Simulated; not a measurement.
# Run report: MnIn15O24, geometry relaxation (part 5 of 5)

Continued. System: MnIn15O24 (defect cell, 40 atoms in the cell). Method: DFT, PBE, plane-wave PAW, default files, scalar-relativistic, spin-polarised; cutoff 420 eV, 3×3×3 k-mesh, Fermi–Dirac smearing of 0.01 eV, collinear spins. The structure derives from an entry of the Crystallography Open Database. It belongs to a series of runs on one base structure; here: Mn on a In site, charge +0, ions relaxed.

### File v_z.tsv, continued
```
4.133091	1.071214e1	2.118902e0	2.114703e0
4.280702	8.871751e0	-2.960210e-1	-3.004793e-1
4.428312	6.604885e0	-3.387221e0	-3.387362e0
4.575923	4.565989e0	-6.310400e0	-6.305256e0
4.723533	3.105087e0	-8.544657e0	-8.535570e0
4.871143	2.480048e0	-9.725592e0	-9.716343e0
5.018754	2.599355e0	-9.892382e0	-9.884059e0
5.166364	3.293244e0	-9.237704e0	-9.230828e0
5.313975	4.044948e0	-8.336067e0	-8.329712e0
5.461585	4.369862e0	-7.724740e0	-7.718763e0
5.609196	4.371018e0	-7.335428e0	-7.330267e0
5.756806	4.398784e0	-6.908543e0	-6.905121e0
5.904416	4.490571e0	-6.568857e0	-6.565071e0
6.052027	4.443000e0	-6.653424e0	-6.649386e0
6.199637	4.268832e0	-7.144394e0	-7.141488e0
6.347248	4.201159e0	-7.663679e0	-7.662053e0
6.494858	4.134337e0	-8.154256e0	-8.153191e0
6.642468	3.688889e0	-8.898786e0	-8.898026e0
6.790079	2.923744e0	-9.791377e0	-9.790553e0
6.937689	2.289741e0	-1.033951e1	-1.033868e1
7.085300	2.267087e0	-1.001795e1	-1.001689e1
7.232910	3.047420e0	-8.616211e0	-8.614930e0
7.380520	4.665226e0	-6.155810e0	-6.153819e0
7.528131	6.821127e0	-3.055428e0	-3.052410e0
7.675741	9.122337e0	1.171086e-1	1.201788e-1
7.823352	1.092790e1	2.528233e0	2.530604e0
```

### Trajectory as extended XYZ (Å, eV, eV/Å), 5 of the 9 frames kept, from step=1 to step=9
```
40
Lattice="-5.4870 -3.1679 4.8367 5.4870 -3.1679 4.8367 0.0000 6.3358 4.8367" Properties=species:S:1:pos:R:3:forces:R:3 step=1 energy=-101485.39365
Mn    0.0849    0.0849    5.1846   -0.6663  -0.7028  -0.5368
In    0.0000   -3.1679   10.0212    0.0359   0.0433  -0.0163
In   -2.7435    1.5840   10.0212    0.0642   0.0589  -0.0116
In    2.7435    1.5840   10.0212   -0.0169  -0.0180   0.0374
In    0.0000    0.0000    2.0704   -0.0810  -0.0338   0.2848
In    0.0000   -3.1679    6.9071   -0.0485   0.1916  -0.0947
In   -2.7435    1.5840    6.9071    0.1256  -0.1694  -0.1387
In    2.7435    1.5840    6.9071    0.1912  -0.0682   0.0829
In    0.0000    0.0000    9.3254   -0.0162  -0.0362  -0.1033
In    0.0000    3.1679    4.4888   -0.0924   0.0595  -0.1401
In    2.7435   -1.5840    4.4888   -0.1405   0.0288   0.0773
In   -2.7435   -1.5840    4.4888    0.3759   0.2414   0.1298
In    0.0000    0.0000   12.4396    0.0301   0.0034   0.0102
In    0.0000    3.1679    7.6029   -0.1364   0.1393   0.2212
In    2.7435   -1.5840    7.6029   -0.1076  -0.0453   0.0127
In   -2.7435   -1.5840    7.6029    0.1793   0.1476  -0.1485
O    -1.1084    1.5840    8.4642   -0.0892   0.0393   0.0161
O     4.3786    1.5840    8.4642   -0.1380  -0.0027   0.0033
O     1.6351    0.0000    3.6275   -0.6346   0.1071   0.5864
O     1.6351   -3.1679    8.4642   -0.1530   0.0054  -0.0204
O    -0.8176   -1.7519    8.4642    0.0551  -0.1492   0.0793
O    -0.8176    1.4161    3.6275    0.4987  -0.5063   0.6038
O     1.9259    3.0000    8.4642    0.0421  -0.1466  -0.0853
O    -3.5611    3.0000    8.4642    0.0503  -0.1254  -0.0044
O     1.9259    0.1679    8.4642    0.1008   0.1573  -0.0047
O    -3.5611    0.1679    8.4642   -0.0158   0.0835   0.1102
O    -0.8176   -4.5840    8.4642    0.0375   0.0922   0.0089
O    -0.8176   -1.4161    3.6275    0.4719   0.6833   0.5089
O     1.1084   -1.5840    6.0458   -0.4286   1.1998  -0.5216
O    -4.3786   -1.5840    6.0458    0.0771  -0.0348   0.0351
O    -1.6351    0.0000   10.8825    0.0705  -0.0286   0.0189
O    -1.6351    3.1679    6.0458    0.2058   0.0522   0.0027
O     0.8176    1.7519    6.0458   -0.5609  -1.1870  -0.6069
O     0.8176   -1.4161   10.8825   -0.1007   0.1336   0.0060
O    -1.9259   -3.0000    6.0458   -0.1284   0.0104   0.0342
O     3.5611   -3.0000    6.0458   -0.0572   0.1113  -0.0083
O    -1.9259   -0.1679    6.0458    1.1675   0.0908  -0.4544
O     3.5611   -0.1679    6.0458   -0.0608  -0.0910   0.0283
O     0.8176    4.5840    6.0458   -0.0548  -0.2154   0.0083
O     0.8176    1.4161   10.8825   -0.0519  -0.1196  -0.0105
40
Lattice="-5.4870 -3.1679 4.8367 5.4870 -3.1679 4.8367 0.0000 6.3358 4.8367" Properties=species:S:1:pos:R:3:forces:R:3 step=3 energy=-101486.07410
Mn    0.0058    0.0020    5.0945    0.0915   0.0603   0.1037
In    0.0095   -3.1731   10.0192   -0.0193   0.0266  -0.0512
In   -2.7528    1.5885   10.0250    0.0072  -0.0125  -0.0493
In    2.7450    1.5941   10.0253    0.0066   0.0059  -0.0920
In    0.0107    0.0016    2.0842    0.0593   0.1268  -0.0920
In    0.0044   -3.1176    6.8740    0.0884   0.0048  -0.0326
In   -2.7088    1.5649    6.8770   -0.0340  -0.0970  -0.0626
In    2.7090    1.5561    6.8759   -0.0961   0.0779  -0.0596
In   -0.0009    0.0009    9.3144    0.0091  -0.0100   0.0077
In   -0.0153    3.1252    4.4785    0.0000  -0.0794  -0.0137
In    2.7134   -1.5519    4.4817   -0.0510   0.0824  -0.0308
In   -2.6892   -1.5539    4.4982   -0.1847  -0.0346  -0.0087
In    0.0042    0.0074   12.4524   -0.0218  -0.0315  -0.0135
In   -0.0111    3.1695    7.6285    0.0106  -0.0065  -0.0202
In    2.7359   -1.5746    7.6043    0.0736  -0.0033   0.0003
In   -2.7265   -1.5686    7.5994   -0.0590  -0.0830   0.1045
O    -1.1233    1.5941    8.4770    0.0115   0.0633   0.0038
O     4.3688    1.5637    8.4532    0.0152   0.0518   0.0256
O     1.5827    0.0593    3.6839    0.3089   0.0228  -0.2903
O     1.6360   -3.1677    8.4505   -0.0107  -0.0437  -0.0070
O    -0.8096   -1.7640    8.4732    0.0212  -0.0137   0.0268
O    -0.8285    1.3276    3.6958   -0.1200   0.2470  -0.1660
O     1.9263    2.9980    8.4418   -0.0213  -0.0519  -0.0475
O    -3.5246    3.0165    8.4503   -0.0030   0.0421   0.0566
O     1.9387    0.1827    8.4754    0.0405   0.0062   0.0389
O    -3.5651    0.1754    8.4638    0.0053   0.0397   0.0183
O    -0.8339   -4.5590    8.4463    0.0225  -0.0326   0.0378
O    -0.6962   -1.3416    3.7560   -0.0430  -0.0726   0.0681
O     1.0442   -1.4435    6.0138    0.1599  -0.2244   0.0931
O    -4.3516   -1.5801    6.0485    0.0101   0.0123   0.0010
O    -1.6453   -0.0154   10.8767   -0.0187  -0.0520   0.0153
O    -1.6094    3.1918    6.0641    0.0453   0.0487   0.1585
O     0.7038    1.5410    6.0066    0.0872  -0.0181  -0.0692
O     0.8298   -1.4052   10.8787    0.0333   0.0133   0.0146
O    -1.9433   -2.9926    6.0531   -0.0273   0.0019  -0.0034
O     3.5535   -2.9780    6.0495   -0.0067  -0.0537   0.0438
O    -1.7826   -0.1669    6.0212   -0.3460   0.0472   0.1529
O     3.5738   -0.1888    6.0562    0.0133  -0.0407   0.0452
O     0.8034    4.5382    6.0593   -0.0305  -0.0526   0.0818
O     0.8040    1.4293   10.8725   -0.0272   0.0331   0.0120
40
Lattice="-5.4870 -3.1679 4.8367 5.4870 -3.1679 4.8367 0.0000 6.3358 4.8367" Properties=species:S:1:pos:R:3:forces:R:3 step=5 energy=-101486.12183
Mn    0.0062   -0.0058    5.0996   -0.0069   0.0069  -0.0041
In    0.0051   -3.1613   10.0099   -0.0035  -0.0007   0.0051
In   -2.7516    1.5879   10.0312   -0.0091   0.0013   0.0033
In    2.7473    1.5896   10.0158    0.0003  -0.0067  -0.0060
In    0.0174    0.0127    2.0737    0.0258   0.0108  -0.0193
In    0.0104   -3.1231    6.8658   -0.0251  -0.0363   0.0169
In   -2.7198    1.5698    6.8860    0.0025   0.0361   0.0120
In    2.7028    1.5544    6.8677   -0.0316   0.0034   0.0112
In    0.0024    0.0050    9.3094    0.0100   0.0261  -0.0021
In   -0.0168    3.1256    4.4910    0.0203   0.0189   0.0201
In    2.7189   -1.5565    4.4718    0.0186   0.0066  -0.0075
In   -2.7152   -1.5546    4.5068   -0.0184  -0.0180  -0.0119
In   -0.0024    0.0012   12.4470    0.0006   0.0030  -0.0048
In   -0.0141    3.1839    7.6443   -0.0235   0.0278   0.0156
In    2.7446   -1.5820    7.5968   -0.0165   0.0072   0.0088
In   -2.7262   -1.5631    7.6063    0.0141   0.0278   0.0114
O    -1.1210    1.6067    8.4846    0.0044  -0.0218  -0.0018
O     4.3712    1.5654    8.4602   -0.0142  -0.0088   0.0020
O     1.6196    0.0387    3.6263   -0.0443  -0.0160   0.0099
O     1.6312   -3.1710    8.4412    0.0101   0.0143  -0.0119
O    -0.8008   -1.7596    8.4663    0.0055  -0.0006  -0.0061
O    -0.8244    1.3558    3.6709    0.0324  -0.0511   0.0572
O     1.9260    2.9887    8.4312    0.0200  -0.0115   0.0105
O    -3.5425    3.0151    8.4698    0.0137  -0.0001  -0.0042
O     1.9480    0.1760    8.4770    0.0076  -0.0085   0.0002
O    -3.5662    0.1831    8.4786    0.0053  -0.0186   0.0016
O    -0.8250   -4.5670    8.4508   -0.0087   0.0086  -0.0097
O    -0.7062   -1.3312    3.7828    0.0016  -0.0241  -0.0072
O     1.0727   -1.4740    6.0101   -0.0297   0.0732  -0.0541
O    -4.3597   -1.5624    6.0507   -0.0024  -0.0126   0.0014
O    -1.6468   -0.0260   10.8713    0.0018   0.0013   0.0114
O    -1.6066    3.2078    6.1018   -0.0052  -0.0178  -0.0074
O     0.7154    1.5294    5.9903   -0.0098  -0.0238  -0.0282
O     0.8297   -1.3964   10.8761   -0.0020  -0.0160   0.0072
O    -1.9431   -2.9913    6.0541    0.0163   0.0120  -0.0166
O     3.5579   -2.9929    6.0492    0.0114   0.0189   0.0248
O    -1.8380   -0.1578    6.0350    0.0486  -0.0210  -0.0254
O     3.5753   -0.1917    6.0543   -0.0092  -0.0007  -0.0151
O     0.8055    4.5297    6.0778   -0.0166  -0.0013   0.0078
O     0.8033    1.4260   10.8667    0.0058   0.0114   0.0051
40
Lattice="-5.4870 -3.1679 4.8367 5.4870 -3.1679 4.8367 0.0000 6.3358 4.8367" Properties=species:S:1:pos:R:3:forces:R:3 step=7 energy=-101486.12582
Mn   -0.0026   -0.0052    5.0872    0.0827  -0.0346   0.0874
In    0.0023   -3.1574   10.0036    0.0038  -0.0101  -0.0007
In   -2.7479    1.5856   10.0345   -0.0082   0.0117   0.0114
In    2.7546    1.5934   10.0242   -0.0053  -0.0053  -0.0066
In    0.0292    0.0019    2.0688   -0.0109   0.0059   0.0025
In    0.0103   -3.1115    6.8553    0.0012  -0.0022   0.0179
In   -2.7268    1.5720    6.8909   -0.0189   0.0225   0.0057
In    2.6958    1.5530    6.8719   -0.0136   0.0170   0.0058
In    0.0085    0.0071    9.3128   -0.0011  -0.0083   0.0069
In   -0.0078    3.1251    4.5094    0.0117  -0.0083   0.0043
In    2.7196   -1.5462    4.4666    0.0089  -0.0040   0.0008
In   -2.7237   -1.5536    4.4988    0.0192  -0.0070  -0.0238
In   -0.0075    0.0019   12.4489    0.0000  -0.0016  -0.0001
In   -0.0170    3.1823    7.6560    0.0062   0.0151  -0.0011
In    2.7655   -1.5807    7.6127    0.0076  -0.0014  -0.0049
In   -2.7189   -1.5494    7.5929   -0.0161  -0.0327   0.0205
O    -1.1193    1.5958    8.4802   -0.0057  -0.0185  -0.0032
O     4.3717    1.5580    8.4678    0.0052   0.0008   0.0087
O     1.6607    0.0277    3.5647   -0.0783  -0.0344   0.0602
O     1.6314   -3.1627    8.4196   -0.0014   0.0046   0.0043
O    -0.7916   -1.7569    8.4636   -0.0210   0.0030  -0.0101
O    -0.8062    1.3074    3.7467   -0.0492   0.0610  -0.0823
O     1.9262    2.9858    8.4471    0.0095  -0.0020   0.0037
O    -3.5462    3.0138    8.4692   -0.0103  -0.0051  -0.0131
O     1.9592    0.1657    8.4861    0.0045   0.0056  -0.0089
O    -3.5680    0.1834    8.4902    0.0063  -0.0050  -0.0211
O    -0.8239   -4.5619    8.4449   -0.0076   0.0094  -0.0019
O    -0.7100   -1.3287    3.7653   -0.0974  -0.1602  -0.1121
O     1.0331   -1.4182    5.9804   -0.0123   0.0055   0.0096
O    -4.3827   -1.5667    6.0407    0.0150   0.0073  -0.0135
O    -1.6461   -0.0270   10.8805    0.0085  -0.0110  -0.0021
O    -1.6076    3.2051    6.1067   -0.0111  -0.0052   0.0003
O     0.7287    1.5274    5.9823    0.0435   0.1239   0.1131
O     0.8223   -1.3958   10.8790    0.0014  -0.0023  -0.0018
O    -1.9274   -2.9878    6.0236   -0.0080   0.0099   0.0098
O     3.5518   -2.9769    6.0633    0.0096   0.0047  -0.0014
O    -1.8962   -0.1750    6.0467    0.1095   0.0475  -0.0800
O     3.5771   -0.1995    6.0694    0.0047  -0.0036   0.0144
O     0.8075    4.5193    6.0819    0.0134   0.0061  -0.0090
O     0.8066    1.4345   10.8654    0.0040   0.0015   0.0107
40
Lattice="-5.4870 -3.1679 4.8367 5.4870 -3.1679 4.8367 0.0000 6.3358 4.8367" Properties=species:S:1:pos:R:3:forces:R:3 step=9 energy=-101486.13393
Mn    0.0041   -0.0042    5.0933   -0.0032  -0.0049   0.0096
In    0.0023   -3.1596   10.0051    0.0002   0.0003   0.0001
In   -2.7480    1.5857   10.0325    0.0059   0.0000  -0.0109
In    2.7538    1.5931   10.0247    0.0020  -0.0080   0.0022
In    0.0265    0.0026    2.0692   -0.0157  -0.0139   0.0096
In    0.0083   -3.1125    6.8594   -0.0002  -0.0117   0.0041
In   -2.7254    1.5697    6.8870    0.0047  -0.0060  -0.0002
In    2.6992    1.5569    6.8765    0.0063   0.0043  -0.0055
In    0.0077    0.0054    9.3137   -0.0025  -0.0017  -0.0029
In   -0.0059    3.1252    4.5068   -0.0073  -0.0032   0.0048
In    2.7189   -1.5459    4.4689    0.0164  -0.0143  -0.0096
In   -2.7216   -1.5550    4.4956    0.0191   0.0075  -0.0045
In   -0.0065    0.0022   12.4494    0.0022  -0.0004  -0.0002
In   -0.0157    3.1790    7.6518    0.0026  -0.0174  -0.0099
In    2.7612   -1.5789    7.6104    0.0227  -0.0012   0.0174
In   -2.7224   -1.5557    7.5929   -0.0018   0.0021  -0.0028
O    -1.1199    1.5926    8.4787   -0.0086  -0.0019   0.0121
O     4.3736    1.5598    8.4698   -0.0016   0.0068  -0.0024
O     1.6448    0.0290    3.5824   -0.0013   0.0030   0.0018
O     1.6309   -3.1619    8.4232   -0.0086   0.0069  -0.0076
O    -0.7971   -1.7579    8.4646   -0.0025  -0.0022  -0.0013
O    -0.8089    1.3154    3.7331    0.0176  -0.0116   0.0112
O     1.9273    2.9874    8.4483    0.0054   0.0098   0.0135
O    -3.5452    3.0120    8.4655   -0.0020  -0.0011   0.0030
O     1.9573    0.1686    8.4851   -0.0023  -0.0035   0.0043
O    -3.5664    0.1806    8.4841    0.0000  -0.0032  -0.0067
O    -0.8262   -4.5610    8.4452    0.0001   0.0023   0.0044
O    -0.7170   -1.3419    3.7554   -0.0068   0.0047  -0.0078
O     1.0344   -1.4197    5.9872   -0.0235   0.0190  -0.0112
O    -4.3770   -1.5684    6.0384    0.0062  -0.0008   0.0024
O    -1.6441   -0.0258   10.8803    0.0006  -0.0011  -0.0004
O    -1.6083    3.2025    6.1018   -0.0023   0.0038  -0.0040
O     0.7298    1.5392    5.9962   -0.0036   0.0114  -0.0060
O     0.8225   -1.3979   10.8786    0.0000   0.0019  -0.0048
O    -1.9314   -2.9883    6.0287   -0.0005   0.0030   0.0111
O     3.5525   -2.9762    6.0611   -0.0112   0.0082  -0.0009
O    -1.8763   -0.1711    6.0379   -0.0055   0.0016  -0.0150
O     3.5770   -0.1964    6.0698   -0.0050  -0.0078   0.0021
O     0.8093    4.5219    6.0790    0.0064   0.0107  -0.0015
O     0.8069    1.4344   10.8684   -0.0023   0.0086   0.0026
```

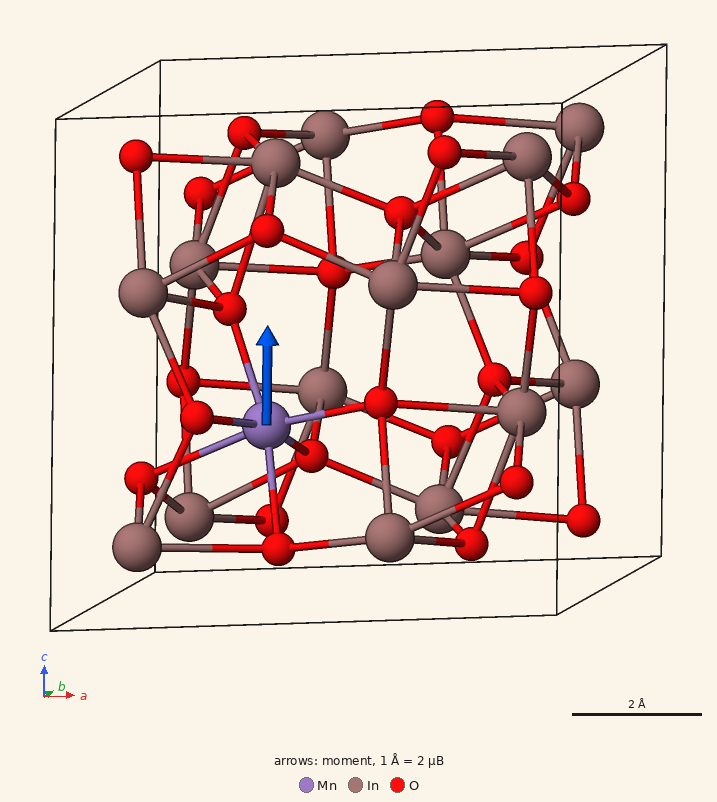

*Magnetic moments of the sites as blue arrows (ball-and-stick view of the cell of the calculation, seen slightly off an axis); small moments hardly show. The run is collinear, so the axis drawn is arbitrary.*

Site moments: Mn1 (3.14 μB); O37 (0.05 μB). They are counted near the atoms and needn't add up to the moment of the cell. Atoms are counted from 1 in the order of the input.

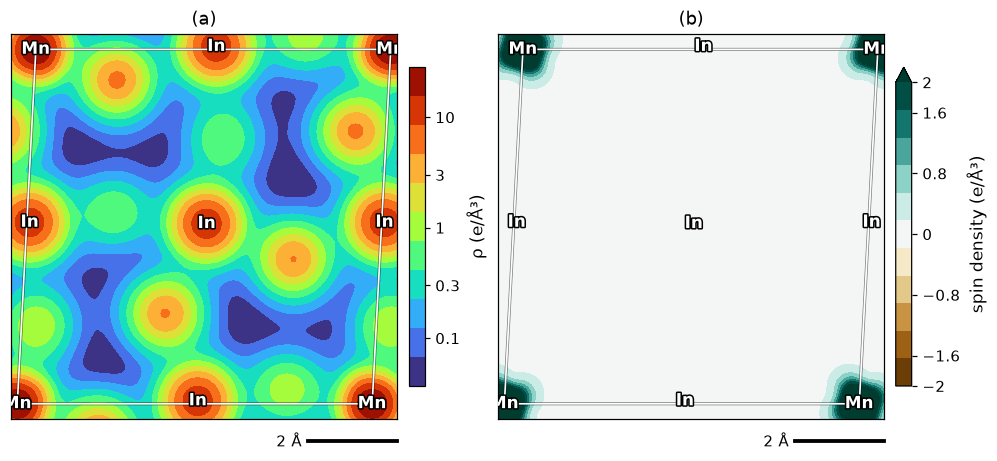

*(a) valence pseudo-density; (b) magnetisation density (up minus down) on the (100) plane of the calculation cell.*

Away from the nuclei the density in this plane falls to 0.04 e/Å³ at its lowest. The largest spin moments sit on Mn: +3.1 μB in one cell of 40 atoms. The cell of the calculation (40 atoms) carries 3.9 μB net. The fields are those of the smooth PAW valence density.

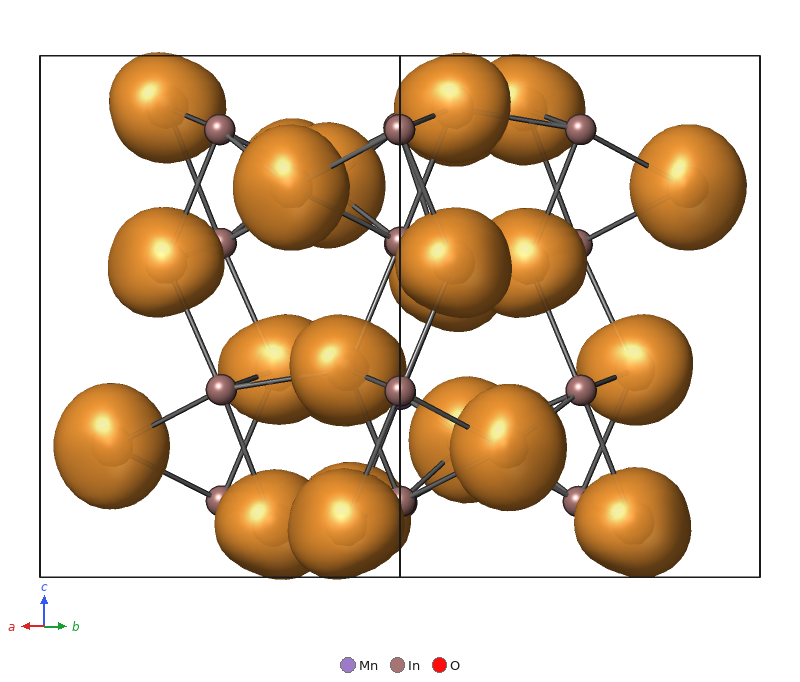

*Isosurface of the ELF at 0.65 (orange), seen along [110]. Core shells and regions of very low density are left out. Sticks mark near contacts. The outline is the calculation cell.*

Profiles from the grid: Mn–O (1.93 Å): the ELF is about 0.25 at the midpoint. In–O (2.10 Å): the ELF is about 0.15 at the midpoint.

Run time: the run behind this (40 atoms in its input) took 40 min of wall time on 4 threads of Arm Neoverse V1, with a peak memory of 4.3 GiB. Launch command: `dft run input.yaml --threads 4 --pin off --max-ram 10240MiB --backend cpu --events-out ev --progress --plain --runs-dir out`. The host was shared, and the program was a development build.
